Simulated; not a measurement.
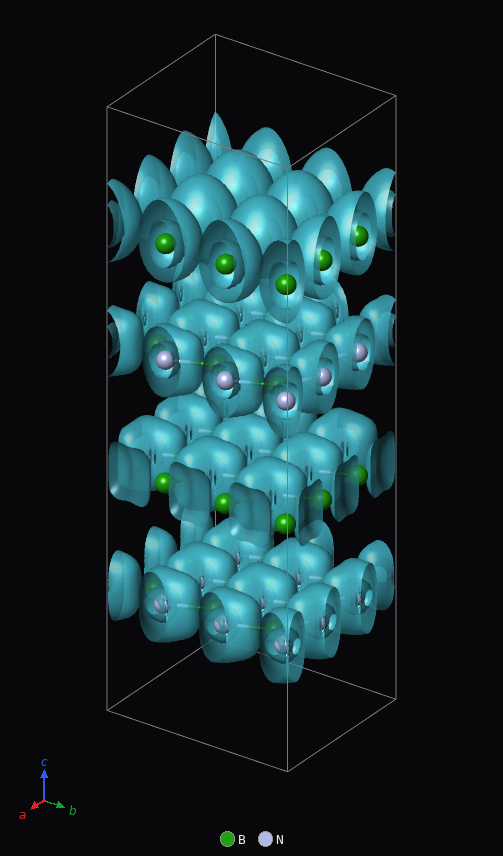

Figure 1: B$_{4}$N$_{3}$ (slab). Isosurface of the ELF at 0.7 (cyan), seen slightly off an axis. Only the valence region is drawn (cores and ρ < 0.01 e/Å³ removed). Sticks mark near contacts.

The program warned that a starting moment wasn't kept; spin-polarised, but the moments vanished.

Computed with DFT PBE+D3(BJ), scalar-relativistic, plane waves, PAW.

> What do the ELF domains correspond to?

At this value the surface marks out three regions on N in which the atom's valence shell and bonds are merged and one region wrapped around B (its valence shell), counted in one cell of 7 atoms. Counts are for one cell; the picture repeats the cell along the surface.

Values along some short contacts:
B–N (1.45 Å): the ELF peaks at about 0.95 between the atoms.

> Metal or insulator at this level of theory?

It is metallic or semimetallic at this level of theory: no gap opens.

Run time: the PBE+D3(BJ) relaxation behind this (7 atoms in its input) needed 14 min on one thread of AMD EPYC 7R43 (Zen 3), with a peak memory of 0.57 GiB. The host was shared, so the time is rough. The program was a development build.
